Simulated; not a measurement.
**Ni: density, localisation and related maps**

```xyz
1
Lattice="1.4643 -0.7322 1.4643 1.4643 1.4643 -0.7322 -0.7322 1.4643 1.4643" Properties=species:S:1:pos:R:3 pbc="T T T"
Ni    0.0000    0.0000    0.0000
```

Space group Pm-3m; a cell that goes back to a database of computed crystals (as listed there, or changed since), not necessarily the ambient phase; computed pressure about 30 GPa in this cell; spin-polarised.

Computed with an electronic-structure code, DFT r2SCAN, scalar-relativistic, plane waves, PAW.

The density is the valence pseudo-density of a PAW calculation; it isn't the true density close to the nuclei.

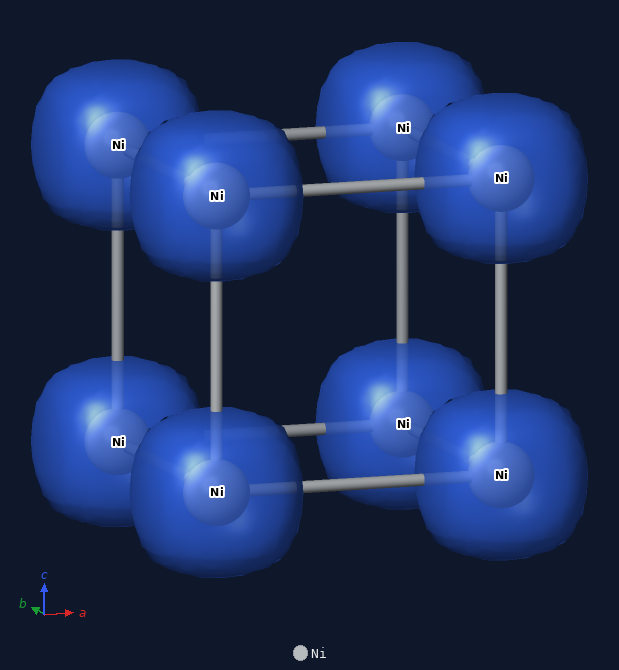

Figure 1. Isosurfaces of the spin density at +0.1 (blue) and −0.1 e/Å³ (red), seen slightly off an axis. Sticks mark near contacts.

**Describe the spin distribution.**

The largest spin moments sit on Ni: +0.6 μB in one cell of 1 atoms: parallel main moments, as the calculation's own cell holds one site of this kind. The cell of the calculation (1 atoms) carries 0.5 μB of net spin moment. Only one sign reaches the isovalue.

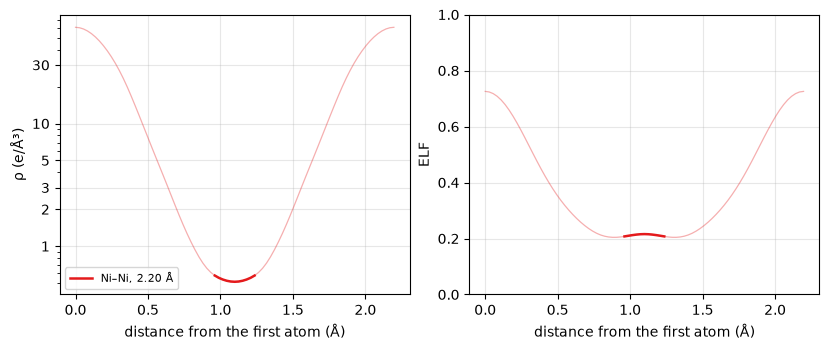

Figure 2. Valence electron density and electron localisation function along straight lines between neighbouring atoms. Thin, pale parts lie inside the atomic spheres.

**What can be read from the curves?**

Ni–Ni (2.20 Å): the density is about 0.51 e/Å³ at the midpoint; the ELF is about 0.20 at the midpoint; no shared electron pair shows on this line.

**Metal or insulator at this level of theory?**

It is metallic or semimetallic at this level of theory: no gap opens.

Time and hardware: the r2SCAN single point behind this took 1.9 min of wall time on one thread of Intel Xeon at 2.5 GHz (Skylake/Cascade Lake), with a peak memory of 0.51 GiB. Launch command: `dft run input.yaml --threads 1 --pin off --max-ram 2560MiB --backend cpu --events-out ev --progress --plain --runs-dir out`. The host was shared, so the time is rough. The program was a development build.
